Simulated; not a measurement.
VI2: several calculations on one system

**1. Relaxation**

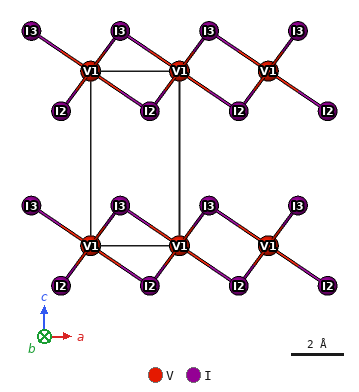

Starting structure of solid VI$_{2}$ (set up in P-3m1). A ball-and-stick model of the cell of the calculation, repeated 2 × 1 × 1 with one cell outlined, seen along the b axis.

Case: biaxial strain in the a-b plane of -1.5 %; c and atoms relaxed.

The calculation used DFT PBEsol, scalar-relativistic, plane waves, PAW.

The input:
```yaml
crystal:
  lattice:
    - [3.9722308698, 0.0, 0.0]
    - [-1.9861154349, 3.440052843, 0.0]
    - [0.0, 0.0, 6.7598677731]
  atoms:
    - { symbol: V, position: [0.0, 0.0, 0.0], spin: 2.86 }
    - { symbol: I, position: [0.6666666667, 0.3333333333, 0.7701556864] }
    - { symbol: I, position: [0.3333333333, 0.6666666667, 0.2298443136] }
basis:
  ecutwfc: 420
kpoints:
  mp_grid: { grid: [9, 9, 4] }
hamiltonian:
  xc: pbesol
scf:
  occupations: { method: gaussian, width: 0.02 }
output:
  forces: true
  stress: true
  eigenvalues: true
  populations: true
magnetization:
  spin_polarized: true
relax:
  adjacent_minimum: "off"
  f_tol: 0.008
  max_steps: 40
  cell: { stress_tol: 0.015, fix: [a, b, gamma] }
```

Command:
```bash
dft run input.yaml --threads 1 --pin off --max-ram 1331MiB --backend cpu --events-out ev --progress --plain --runs-dir out
```

What does the optimiser find from here?

The largest moves relative to the cell, 0.005 Å, are those of I2 and I3. I3 goes along +c. V stays in place. The volume changes by +0.5 %, with a = b unchanged at 3.972 Å, c 6.760 → 6.796 Å (+0.5 %). Some distances before and after: V1–I2 2.770 → 2.778 Å. The space group stays P-3m1 (No. 164). Over 3 accepted moves (5 points after the start) the energy falls by 1.1 meV per cell of the calculation. Largest force component: 0.082 eV/Å at the start, under 0.0001 eV/Å at the end. Pressure: 1.08 GPa at the start and 0.74 GPa at the end. The line search rejected the trial step at point 1 of the run, counted from 0. At 1 point the geometry stayed and the basis and grid were re-selected for the new cell (energy shift of 0.1 meV per cell of the calculation at most each time).

Step by step:

```csv
step,"E − E(0), meV/atom","largest force component, eV/Å","pressure, GPa","volume, Å³/atom",note
0,0.00,0.0820,1.08,30.790,
1,0.14,0.0957,0.43,30.816,rejected
2,-0.36,0.0014,0.76,30.846,
3,-0.36,0.0011,0.75,30.878,
4,-0.35,0.0001,0.74,30.955,
5,-0.38,0.0001,0.74,30.955,"same geometry, new basis"
```

**2. Relaxation**

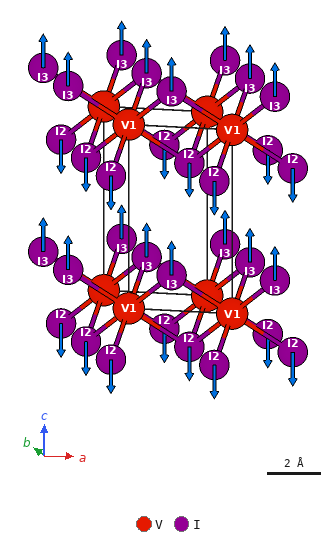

This is a relaxation of solid VI2 (set up in P-3m1). The starting structure is drawn; blue arrows show the displacements (the part carried along by the change of the cell is left out), magnified 30 times.

A ball-and-stick model of the cell of the calculation, seen slightly off an axis.

These are results of DFT PBEsol, scalar-relativistic, plane waves, PAW, not measurements. Settings: plane-wave cutoff 420 eV; k-point mesh 9 × 9 × 4; occupations gaussian; smearing width 0.02 eV; collinear spin; cell and atoms relaxed; force threshold 0.005 eV/Å; at most 80 steps.

Atoms of which element are displaced furthest, and by how much?

Iodine: up to 0.045 Å, against 0.000 Å for vanadium.

Describe the change and its energy.

The largest moves relative to the cell, 0.045 Å, are those of I2 and I3. I2 goes along −c. V stays in place. The drawn cell changes as follows: a = b 4.116 → 4.033 Å (−2.0 %), c 7.119 → 6.700 Å (−5.9 %); the volume changes by −9.7 %. Among the contacts that change: V1–I2 2.859 → 2.791 Å. The space group stays P-3m1 (No. 164). The energy falls by 20.7 meV per atom in 7 accepted moves (8 points after the start). The largest force component goes from 0.42 to 0.0006 eV/Å. Pressure: −2.43 GPa at the start and 0.00 GPa at the end. At 1 point the geometry stayed and the basis and grid were re-selected for the new cell (energy shift of 0.5 meV per atom at most each time).

**3. A change**

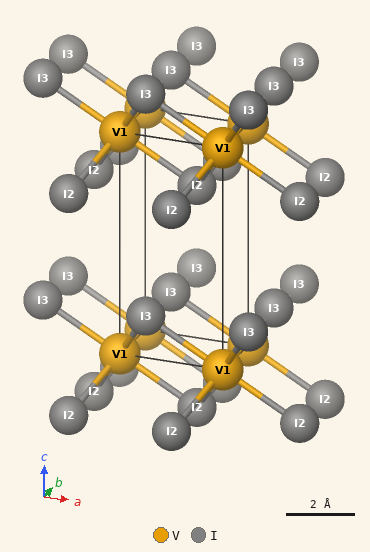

The starting point is crystalline VI2 (set up in P-3m1). A ball-and-stick model of the cell of the calculation, seen slightly off an axis.

Theory: DFT PBEsol, scalar-relativistic, plane waves, PAW. Set-up: plane-wave cutoff 420 eV; k-point mesh 9 × 9 × 4; occupations gaussian; smearing width 0.02 eV; collinear spin.

Change: Biaxial strain in the a–b plane, +1.5 %, is applied. The c axis and the atoms are relaxed.

Input file:
```yaml
crystal:
  lattice:
    - [4.0932125207, 0.0, 0.0]
    - [-2.0466062603, 3.544826026, 0.0]
    - [0.0, 0.0, 6.6392754837]
  atoms:
    - { symbol: V, position: [0.0, 0.0, 0.0], spin: 2.86 }
    - { symbol: I, position: [0.6666666667, 0.3333333333, 0.7701556864] }
    - { symbol: I, position: [0.3333333333, 0.6666666667, 0.2298443136] }
basis:
  ecutwfc: 420
kpoints:
  mp_grid: { grid: [9, 9, 4] }
hamiltonian:
  xc: pbesol
scf:
  occupations: { method: gaussian, width: 0.02 }
output:
  forces: true
  stress: true
  eigenvalues: true
  populations: true
magnetization:
  spin_polarized: true
relax:
  adjacent_minimum: "off"
  f_tol: 0.008
  max_steps: 40
  cell: { stress_tol: 0.015, fix: [a, b, gamma] }
```

Run as
```bash
dft run input.yaml --threads 1 --pin off --max-ram 1331MiB --backend cpu --events-out ev --progress --plain --runs-dir out
```

Q: What does the calculation give for the changed structure?

A: It costs 3.1 meV per atom. The pressure goes from 0.0 to −0.7 GPa. The principal stresses (compression positive) are 0.0 GPa along c and −1.0 GPa across it. The absolute magnetisation per cell goes from 3.23 to 3.25 μB (net moment 3.00 and 3.00 μB). Cell: a = b 4.033 → 4.093 Å (+1.5 %), c 6.700 → 6.619 Å (−1.2 %). Volume +1.8 %. The largest moves relative to the cell, 0.008 Å, are those of I2 and I3. I2 goes along +c. V stays in place. Some distances before and after: I–V 2.791 → 2.806 Å. The space group stays P-3m1 (No. 164).

Drawn alike, the variant:

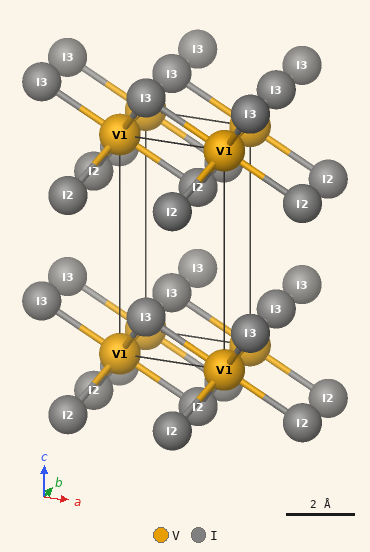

Wall-clock times with 3 atoms in the input, where recorded: PBEsol single point, 39 s; PBEsol cell relaxation (3 runs), 3.3 to 5.3 min each. They ran on one thread (processor not recorded). Each time covers all that its run computed. The program was a development build.
